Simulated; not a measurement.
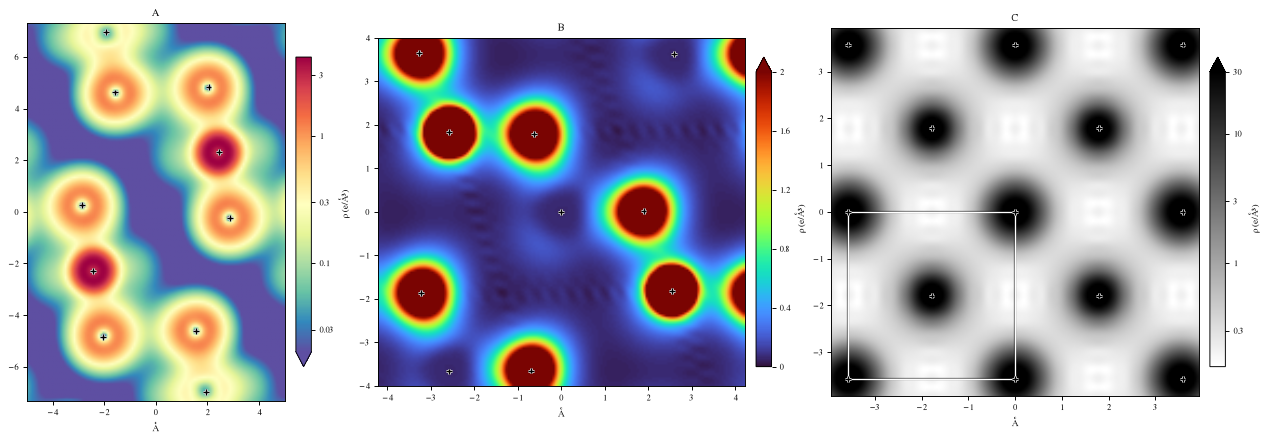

The valence charge density (pseudo) of 3 systems, each on a plane through atoms (crosses mark nuclei in the plane).

All numbers below come from DFT PBE, scalar-relativistic, plane waves, PAW.

System 1: Ni3Ge, the (001) plane of the conventional cell. Space group Pm-3m; a cell that goes back to a database of computed crystals (as listed there, or changed since), not necessarily the ambient phase; computed without spin polarisation.

System 2: Zr8SiS18 (cell with a defect), the (11̄0) plane of the calculation cell. 

```
Si Zr S
1.0
     5.52781    3.19148    6.75791
    -5.52781    3.19148    6.75791
     0.00000   -6.38297    6.75791
Si Zr S
1 8 18
Direct
  0.00016 0.33299 0.66667
  0.00052 0.66571 0.33461
  0.33221 0.00088 0.66635
  0.99997 0.00091 0.99837
  0.33237 0.33336 0.33458
  0.66821 0.66550 0.66664
  0.33489 0.66775 0.00121
  0.66550 0.99864 0.33174
  0.66804 0.33326 0.99866
  0.48384 0.48586 0.81914
  0.48268 0.81528 0.48531
  0.83217 0.16527 0.80301
  0.48241 0.15202 0.14894
  0.83253 0.46983 0.49882
  0.15281 0.81648 0.81910
  0.81897 0.81521 0.14916
  0.13665 0.16538 0.49861
  0.15281 0.48596 0.15035
  0.16820 0.50097 0.53030
  0.18152 0.85112 0.18398
  0.51659 0.18042 0.51402
  0.16794 0.19646 0.83439
  0.51797 0.51451 0.18420
  0.84756 0.84989 0.51404
  0.51773 0.85105 0.84778
  0.84761 0.18040 0.18287
  0.86374 0.50089 0.83460
```

System 3: Al8Ga8N17 (cell with a defect), the (100) plane of the calculation cell. Spin-polarised.

**Match each panel to its system.**

Panel A is system 2, Zr8SiS18: the plane holds Si, Zr and S. Si–S (2.37 Å): the density is about 0.56 e/Å³ at the midpoint. Panel B is system 3, Al8Ga8N17: the plane holds Al, Ga and N. Al–N (1.89 Å): ρ at the midpoint is about 0.69 e/Å³. Panel C is system 1, Ni3Ge: the plane holds Ni and Ge. Ni–Ge (2.53 Å): ρ at the midpoint is about 0.34 e/Å³.

Wall-clock times: PBE cell relaxation (4 atoms), 36 s on one thread of Arm Neoverse V1; PBE relaxation (2 runs, 27 to 33 atoms), 55 to 69 s each on 4 threads of Intel Xeon Platinum 8488C (Sapphire Rapids). Launch command of the longest: `dft run input.yaml --threads 4 --pin off --max-ram 10240MiB --backend cpu --events-out ev --progress --plain --runs-dir out`. This isn't a like-for-like benchmark. The hosts were shared, so the times are rough. The program was a development build.
